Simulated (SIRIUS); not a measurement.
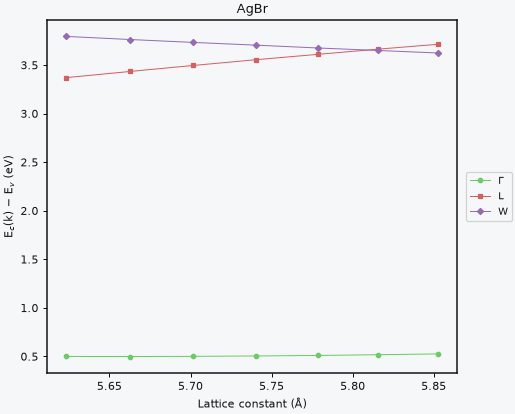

Lowest conduction level at each named k point, counted from the valence-band top at L.

System: rocksalt AgBr, space group Fm-3m, 2 atoms in the primitive cell. The cell is scaled uniformly. Level of theory: PBEsol, PseudoDojo 0.4.1 PBEsol standard (scalar relativistic), no spin polarisation, no spin-orbit coupling, 8×8×8 k mesh, 1127 eV cutoff; code SIRIUS 7.10.0.

Question: How does each level move from a = 5.623 Å to a = 5.853 Å?

Answer: Γ stays within 0.03 eV, L rises by 0.34 eV and W falls by 0.17 eV.

Question: Which of these conduction levels is lowest, and does that change?

Answer: The lowest is the one at Γ, over the whole range, so among these points the gap stays indirect.

Question: What are the deformation potentials dE/d ln V?

Answer: Straight lines against ln V have slopes of +0.2 eV at Γ, +2.9 eV at L and −1.4 eV at W.

The values:
```csv
cell,Γ (eV),L (eV),W (eV),pressure (GPa)
a = 5.623 Å,0.50,3.37,3.79,1.5
a = 5.663 Å,0.50,3.43,3.76,0.3
a = 5.702 Å,0.50,3.50,3.73,−0.8
a = 5.740 Å,0.50,3.55,3.70,−1.7
a = 5.778 Å,0.51,3.61,3.68,−2.5
a = 5.816 Å,0.52,3.66,3.65,−3.2
a = 5.853 Å,0.52,3.71,3.62,−3.8
```

Spin-orbit coupling is left out, which matters for Br. LDA, GGA and most meta-GGA functionals understate gaps.

Run times: 7 timed runs behind this (PBEsol single point; inputs of 2 atoms) took 54 to 60 s of wall time each (median 57 s), on one thread of Arm Neoverse V1. The hosts were shared, so the times are rough.
